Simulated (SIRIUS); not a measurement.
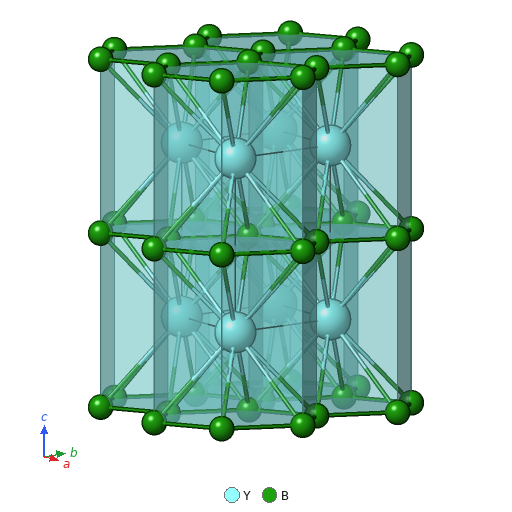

System: YB₂, space group P6/mmm (No. 191). The picture shows the conventional cell.

Starting cell:
```yaml
crystal:
  lattice:
    - [3.30420, 0.00000, 0.00000]
    - [-1.65210, 2.86152, 0.00000]
    - [0.00000, 0.00000, 3.84650]
  atoms:
    - { symbol: Y, position: [0.00000, 0.00000, 0.00000] }
    - { symbol: B, position: [0.66667, 0.33333, 0.50000] }
    - { symbol: B, position: [0.33333, 0.66667, 0.50000] }
```

Calculation (SIRIUS 7.12.0): all-electron LAPW DFT, no spin polarisation; energies at scaled volumes of the given cell, shape and fractions fixed, counted from the fit's minimum, third-order Birch-Murnaghan fit. Level: PBE.

```json
{"setting": "k mesh", "value": "9×9×7"}
{"setting": "occupations", "value": "Fermi–Dirac"}
{"setting": "smearing width", "value": "0.05 eV"}
{"setting": "potentials", "value": "all electron FP LAPW"}
{"setting": "program settings", "value": "basis apw+lo standard, gk cutoff 3.76 1/bohr, pw cutoff 20 1/bohr"}
```

What does the calculation give for the energy against volume? The volume takes the values 11.40, 11.64, 11.88, 12.12, 12.37, 12.61, 12.85 Å³/atom.

A third-order Birch–Murnaghan fit gives V0 = 12.10 Å³/atom, B0 = 165 GPa and B′ = 3.8. The energy is 22.92 meV/atom at volume 11.40 Å³/atom and 22.07 meV/atom at 12.85 Å³/atom; the lowest computed point is at volume 12.12 Å³/atom (0.00 meV/atom), and no other minimum shows.

| volume (Å³/atom) | energy (meV/atom) |
| --- | --- |
| 11.40 | 22.92 |
| 11.64 | 9.46 |
| 11.88 | 2.03 |
| 12.12 | 0.00 |
| 12.37 | 3.01 |
| 12.61 | 10.53 |
| 12.85 | 22.07 |

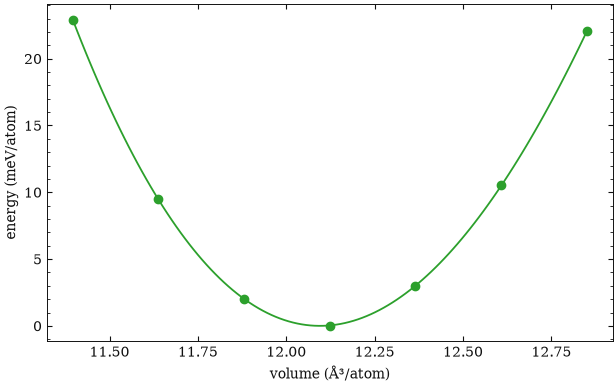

Keep in mind: shape and atomic fractions are frozen while scaling, which makes layered, chain and framework solids too stiff.

The PBE equation of state behind this (3 atoms in its input) needed 8.4 min of wall time on one thread of Arm Neoverse V1. The host was shared with other jobs, which can slow a run.
